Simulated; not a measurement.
Start from this file.

```
CELL_PARAMETERS angstrom
4.60560 0.00000 0.00000
0.00000 7.78924 0.00000
0.00000 0.00000 8.61595
ATOMIC_POSITIONS crystal
Al 0.75000 0.57978 0.75000
Al 0.75000 0.92022 0.75000
Al 0.50000 0.67022 0.50000
Al 0.50000 0.32978 0.50000
Ru 0.75000 0.25000 0.75000
Ru 0.50000 0.00000 0.50000
Al 0.75000 0.07978 0.25000
Al 0.75000 0.42022 0.25000
Al 0.50000 0.17022 0.00000
Al 0.50000 0.82978 0.00000
Ru 0.75000 0.75000 0.25000
Ru 0.50000 0.50000 0.00000
Al 0.25000 0.57978 0.25000
Al 0.25000 0.92022 0.25000
Al 0.00000 0.67022 0.00000
Al 0.00000 0.32978 0.00000
Ru 0.25000 0.25000 0.25000
Ru 0.00000 0.00000 0.00000
Al 0.25000 0.07978 0.75000
Al 0.25000 0.42022 0.75000
Al 0.00000 0.17022 0.50000
Al 0.00000 0.82978 0.50000
Ru 0.25000 0.75000 0.75000
Ru 0.00000 0.50000 0.50000
```

Question: Say what kind of structure these coordinates give.

Answer: Chemical formula Al$_{2}$Ru. Space group: Fddd (No. 70). Lattice: face-centred orthorhombic. Cell content 16 Al, 8 Ru; Z = 8. About every Al there are five Al and five Ru (2.54 to 2.65 Å to Al, 2.52 to 2.66 Å to Ru). Ru is surrounded by ten Al at 2.52 to 2.66 Å. Some metal-metal contacts may not be counted. The bonds build a three-dimensional framework.

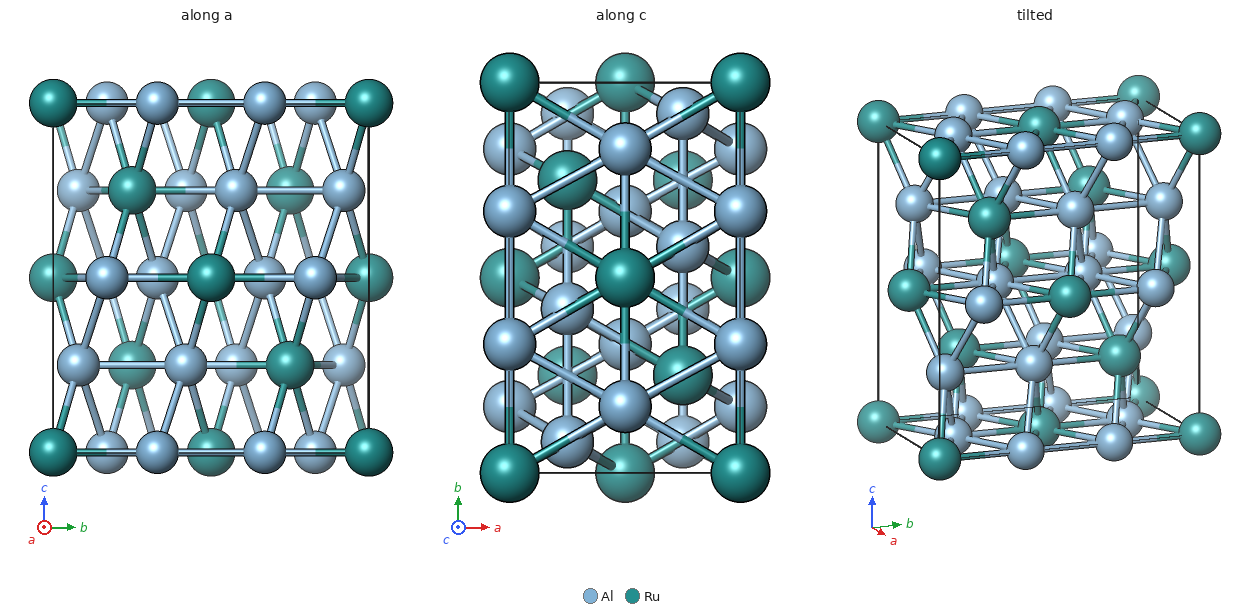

This ball-and-stick model is shown along the a axis, along the c axis and slightly off an axis. One conventional unit cell is framed, with atoms on its boundary repeated. Colours: aluminium light blue, ruthenium teal.

Origin of the cell: a structure listed in the Materials Project. It was relaxed at fixed volume with the program, DFT PBEsol, scalar-relativistic, plane waves, PAW.

At this level of theory the cell isn't at rest (compressed, at 13 GPa), so its distances can differ from those at equilibrium, the more so the softer the solid.

Cost: a run of the PBEsol fixed-volume relaxation behind this (6 atoms in its input) took 43 s of wall time on one thread of Intel Xeon 6975P-C (Granite Rapids), with a peak memory of 0.6 GiB. Command: `dft run input.yaml --threads 1 --pin off --max-ram 2560MiB --backend cpu --events-out ev --progress --plain --runs-dir out`. The host was shared, so the time is rough. The program was a development build.
